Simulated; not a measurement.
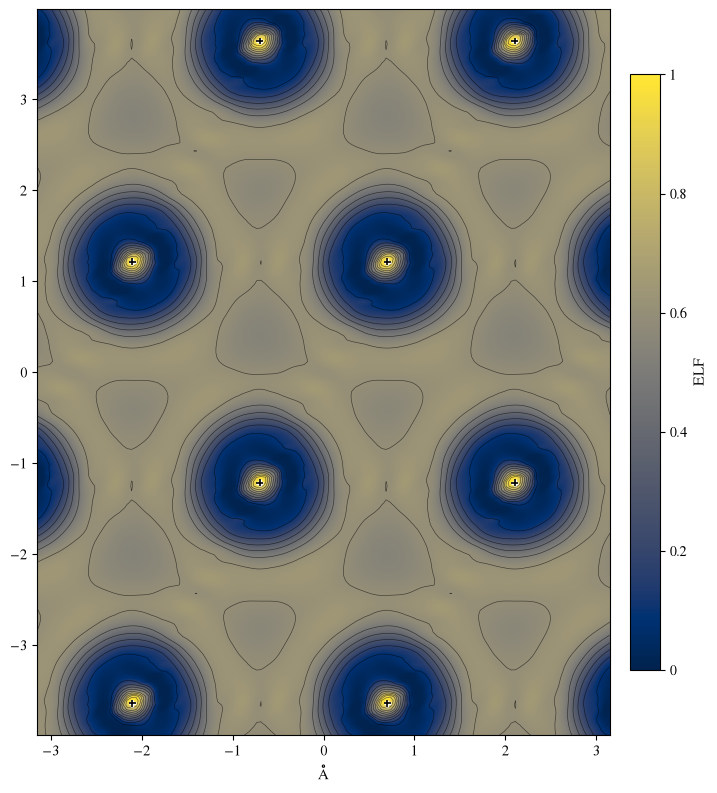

The electron localisation function on a plane through atoms (crosses mark nuclei in the plane).

All numbers below come from an electronic-structure code, DFT PBE+D3(BJ), scalar-relativistic, plane waves, PAW.

Candidates:
A. Al, a = 2.80 Å, b = 2.80 Å, c = 14.09 Å, α = 85.56°, β = 84.93°, γ = 60.00°. Space group P-1; a point of a scan over the structure, not its minimum; a structure from a database of computed crystals, not necessarily the ambient phase; PAW files of the earlier set (soft_1).
B. Te₂PtW (slab), a = 3.45 Å, b = 3.45 Å, c = 19.26 Å, α = 90.00°, β = 90.00°, γ = 120.00°. A point of a scan over the structure, not its minimum; not relaxed (largest force 0.4 eV/Å); PAW files of the earlier set (soft_1); the program warned that a starting moment wasn't kept; spin-polarised, but the moments vanished.

### Which system is this?

Candidate A: Al on the (001) plane of the conventional cell, which holds Al. Al–Al (2.80 Å): the ELF peaks at about 0.65 between the atoms.

Wall-clock times: PBE+D3(BJ) single point (6 atoms), 49 s; PBE+D3(BJ) relaxation (4 atoms), 5.1 min. They ran on 2 threads of Arm Neoverse N1. This isn't a like-for-like benchmark. The hosts were shared, and the program was a development build.
